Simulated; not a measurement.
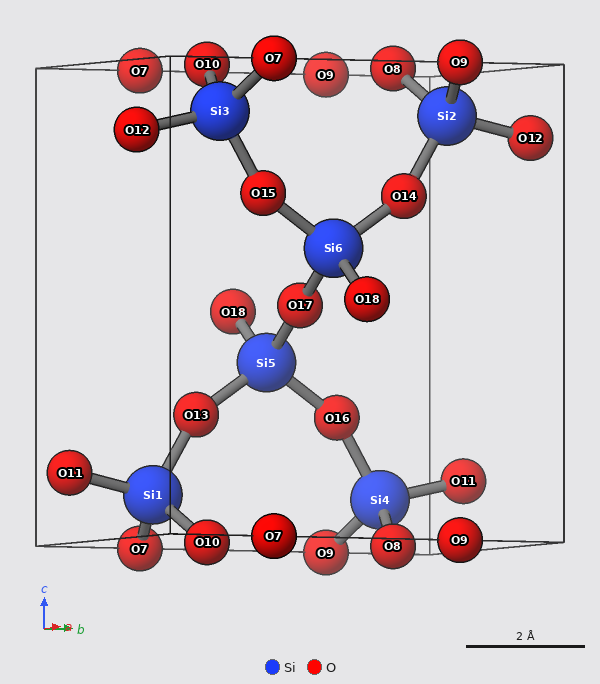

Reference structure: solid SiO$_{2}$ (set up in Pmma). The picture is a ball-and-stick view of the cell of the calculation, seen from a free direction.

The calculation used DFT r2SCAN, scalar-relativistic, plane waves, PAW. (plane-wave cutoff 500 eV; k-point mesh 4 × 4 × 4; occupations gaussian; smearing width 0.02 eV; no spin polarisation)

Now this is done to it. The volume is changed by −12.0 %. The cell's shape and the atoms are relaxed at that volume.

The input:
```yaml
crystal:
  lattice:
    - [5.1114875949, 0.0, 0.0]
    - [0.0, 6.8707199452, 0.0]
    - [0.0, 0.0, 7.9299983663]
  atoms:
    - { symbol: Si, position: [0.25, 0.2277583929, 0.095860101] }
    - { symbol: Si, position: [0.75, 0.7722416071, 0.904139899] }
    - { symbol: Si, position: [0.75, 0.2277583929, 0.904139899] }
    - { symbol: Si, position: [0.25, 0.7722416071, 0.095860101] }
    - { symbol: Si, position: [0.25, 0.5, 0.3886769349] }
    - { symbol: Si, position: [0.75, 0.5, 0.6113230651] }
    - { symbol: O, position: [0.0, 0.3040928853, 0.0] }
    - { symbol: O, position: [0.5, 0.6959071147, 0.0] }
    - { symbol: O, position: [0.0, 0.6959071147, 0.0] }
    - { symbol: O, position: [0.5, 0.3040928853, 0.0] }
    - { symbol: O, position: [0.25, 0.0, 0.1032683233] }
    - { symbol: O, position: [0.75, 0.0, 0.8967316767] }
    - { symbol: O, position: [0.25, 0.3057270127, 0.2821358932] }
    - { symbol: O, position: [0.75, 0.6942729873, 0.7178641068] }
    - { symbol: O, position: [0.75, 0.3057270127, 0.7178641068] }
    - { symbol: O, position: [0.25, 0.6942729873, 0.2821358932] }
    - { symbol: O, position: [0.5, 0.5, 0.5] }
    - { symbol: O, position: [0.0, 0.5, 0.5] }
basis:
  ecutwfc: 500
kpoints:
  mp_grid: { grid: [4, 4, 4] }
hamiltonian:
  xc: r2scan
scf:
  occupations: { method: gaussian, width: 0.02 }
output:
  forces: true
  stress: true
  eigenvalues: true
relax:
  adjacent_minimum: "off"
  f_tol: 0.01
  max_steps: 30
  cell: { stress_tol: 0.1, fix: [volume] }
```

Launched with:
```bash
dft run input.yaml --threads 4 --pin off --max-ram 10240MiB --backend cpu --events-out ev --progress --plain --runs-dir out
```

> What does the calculation give for the changed structure?

It costs 65.5 meV per atom. The pressure goes from 0.0 to 11.1 GPa. The gap on the k-mesh goes from 6.17 to 6.22 eV. Cell: a 5.239 → 5.154 Å (−1.6 %), b 7.433 → 6.841 Å (−8.0 %), c 8.127 → 7.898 Å (−2.8 %). Volume −12.0 %. The largest moves relative to the cell, 0.44 Å, are those of O11 and O12. O11 goes along −c. By element the largest moves are O 0.44 Å, Si 0.15 Å. Among the bonded contacts that change: O–Si 1.607 → 1.559 to 1.594 Å. The space group stays Pmma (No. 51).

The changed structure in the same view:

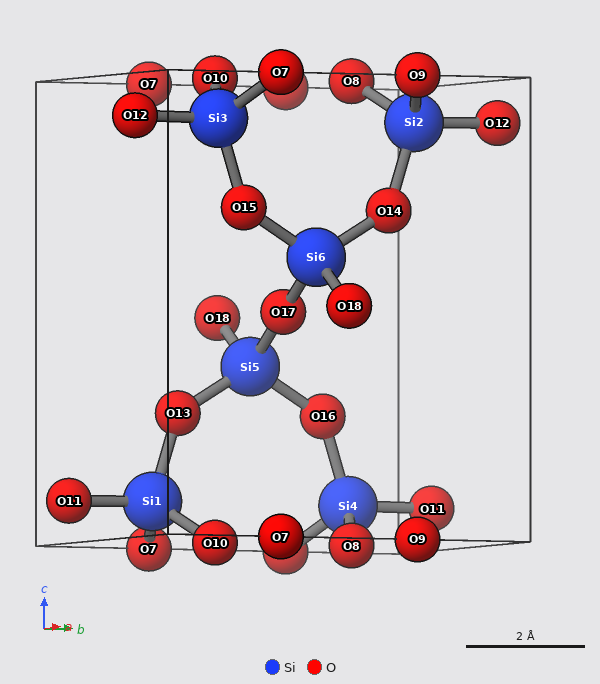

Wall time of the runs with 18 atoms in the input: r2SCAN fixed-volume relaxation, 2.1 min; r2SCAN cell relaxation, 2.7 min. They ran on 4 threads of Intel Xeon Platinum 8175M (Skylake/Cascade Lake). Each time covers all that its run computed. The hosts were shared, and the program was a development build.
